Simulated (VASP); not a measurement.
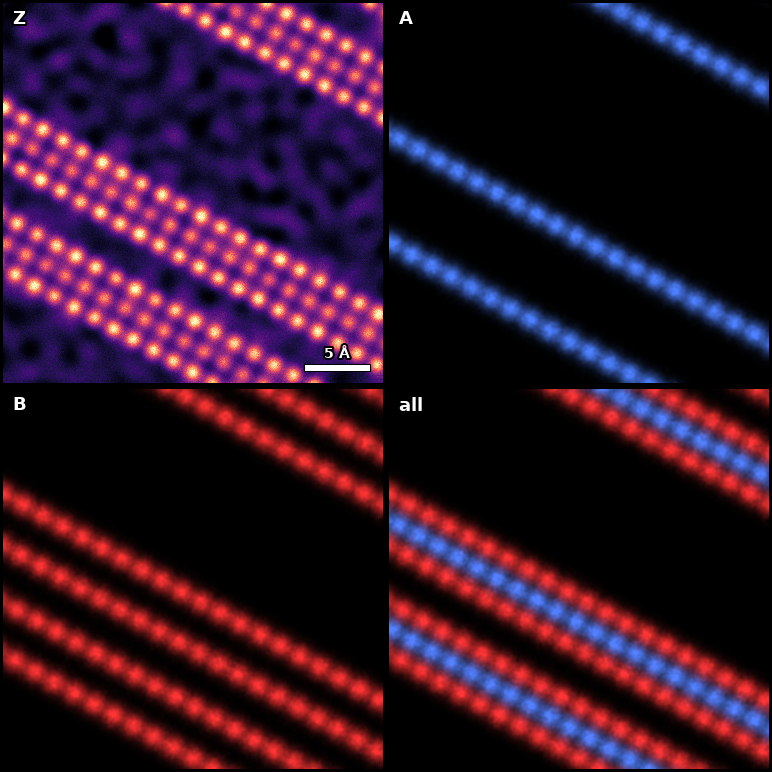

Te$_{2}$Mo (P-3m1, No. 164) along [210]. Panel Z: Simulation: incoherent imaging, intensity Z^1.7 per atom, probe width 1.11 Å, thin sample. The probe carries 15 % of its weight in a tail 2.5 times as wide. Shot noise and the speckle of an amorphous layer were added. The other panels are simulated element maps (the number of atoms of one element along the beam, blurred by 1.4 Å, with counting noise; each on its own scale, no channelling); the last overlays them. Structure: a cell listed in the Materials Project, as set up for an electronic-structure calculation.

```
Te Mo
1.0
     3.56039    0.00000    0.00000
    -1.78020    3.08339    0.00000
     0.00000    0.00000   24.81126
Te Mo
4 2
Direct
  0.33333 0.66667 0.22364
  0.66667 0.33333 0.92063
  0.66667 0.33333 0.77636
  0.33333 0.66667 0.07937
  0.66667 0.33333 0.15154
  0.33333 0.66667 0.84846
```

> Which element does each lettered map show?

A: Mo, B: Te. The projected cell (1.78 × 24.81 Å, 90°) holds 6 columns: 4 of Te and 2 of Mo. No column is shared by two of the mapped elements.

Cost: the PBE single point behind this (6 atoms in its input) took 4.7 min of wall time on one MPI rank of Intel Xeon 6975P-C (Granite Rapids). Command: `mpirun -np 1 vasp_std > vasp.out`. The host was shared with other jobs, which can slow a run.
